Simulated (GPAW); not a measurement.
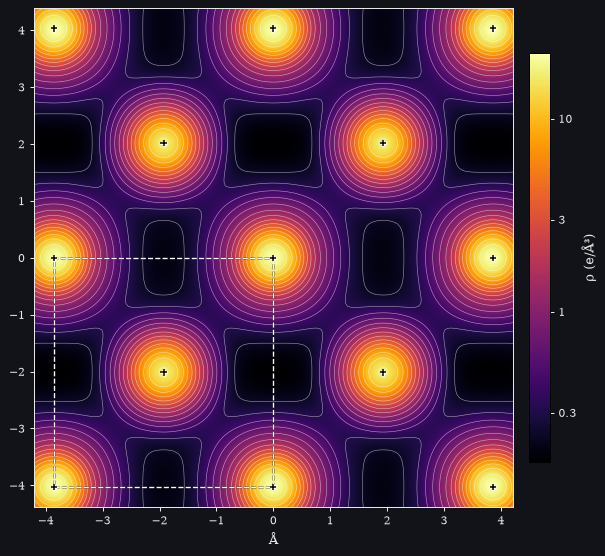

The valence charge density (pseudo) on a plane through atoms (crosses mark nuclei in the plane).

Level of theory: Kohn-Sham DFT of a periodic cell, PBE, GPAW PAW data sets (gpaw-data 1.2.1) in GPAW.

Candidates:
A. NbIr, a = 2.85 Å, b = 2.85 Å, c = 3.86 Å, α = 90.00°, β = 90.00°, γ = 90.00°. Space group P4/mmm; computed pressure about 5 GPa in this cell.
B. MnPd, a = 2.88 Å, b = 2.88 Å, c = 3.58 Å, α = 90.00°, β = 90.00°, γ = 90.00°. Space group P4/mmm; computed pressure about 3 GPa in this cell; spin-polarised.
C. Fe, a = 2.89 Å, b = 2.89 Å, c = 2.77 Å, α = 90.00°, β = 90.00°, γ = 90.00°. Space group I4/mmm; spin-polarised.

Q: Which candidate gave the map?

A: Candidate A: NbIr on the (110) plane of the conventional cell, which holds Ir and Nb. Nb–Ir (2.79 Å): ρ at the midpoint is about 0.36 e/Å³.

Cost: 3 timed runs behind this (PBE single point) took 19 s to 2.1 min of wall time each, on one thread of Arm Neoverse V2. The hosts were shared with other jobs.
